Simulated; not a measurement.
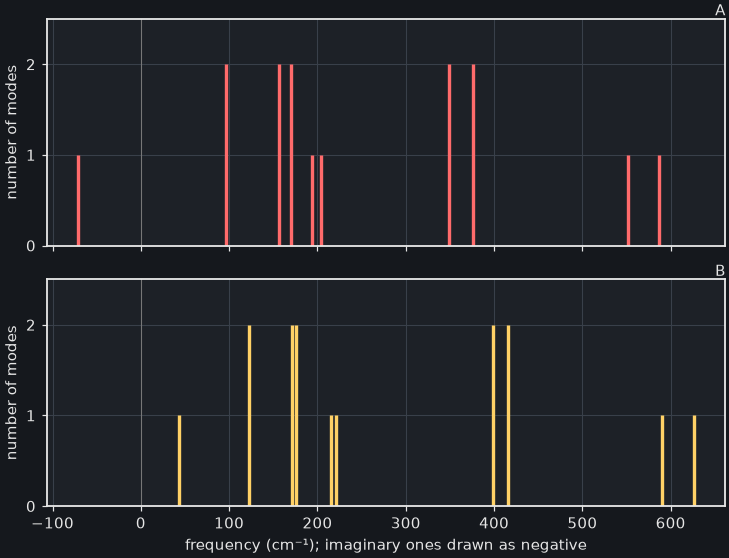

The figure compares two calculations of the zone-centre optical phonon frequencies (the three acoustic modes are left out). The first is for Mo₂N, space group I4_1/amd (No. 141).

Structure:
```yaml
crystal:
  lattice:
    - [-2.11552, 2.11552, 3.98102]
    - [2.11552, -2.11552, 3.98102]
    - [2.11552, 2.11552, -3.98102]
  atoms:
    - { symbol: Mo, position: [0.26191, 0.26191, 0.00000] }
    - { symbol: Mo, position: [0.01191, 0.51191, 0.50000] }
    - { symbol: Mo, position: [0.48809, 0.98809, 0.50000] }
    - { symbol: Mo, position: [0.73809, 0.73809, 0.00000] }
    - { symbol: N, position: [0.00000, 0.00000, 0.00000] }
    - { symbol: N, position: [0.75000, 0.25000, 0.50000] }
```

Computed with an electronic-structure code: harmonic phonon frequencies at the zone centre with atoms at rest in the given cell, without the long-range term of polar modes, the three translations left out, imaginary frequencies are negative; plane waves with PAW datasets, Γ-centred k mesh. Level: PBE, no spin polarisation.

- wave cutoff: 420 eV
- k mesh: 12×12×12
- occupations: Fermi–Dirac
- smearing width: 0.15 eV
- volume relative to the relaxed cell: 0.98
- phonon method: linear response

In the second, the cell is expanded by 4.1 % in volume, to 12.36 Å³/atom.

> Which of A and B is the second calculation, and what did the change do?

A. The highest mode falls from 626.7 to 586.9 cm⁻¹ (−6.4 %) and the lowest optical mode goes from 43.1 to 71.7i cm⁻¹. The shift of the highest mode amounts to a Grüneisen parameter of 1.64. The change makes the structure dynamically unstable.

For both, limits of the calculation: metal sensitive to the k mesh.

Two timed runs behind this (PBE phonon) took 5.9 min of wall time each, on 2 threads of Arm Neoverse V1. Launch command: `dft run input.yaml --threads 2 --pin off --max-ram 7168MiB --backend cpu --events-out ev --progress --plain --runs-dir out`. The hosts were shared, so the times are rough. The program was a development build.
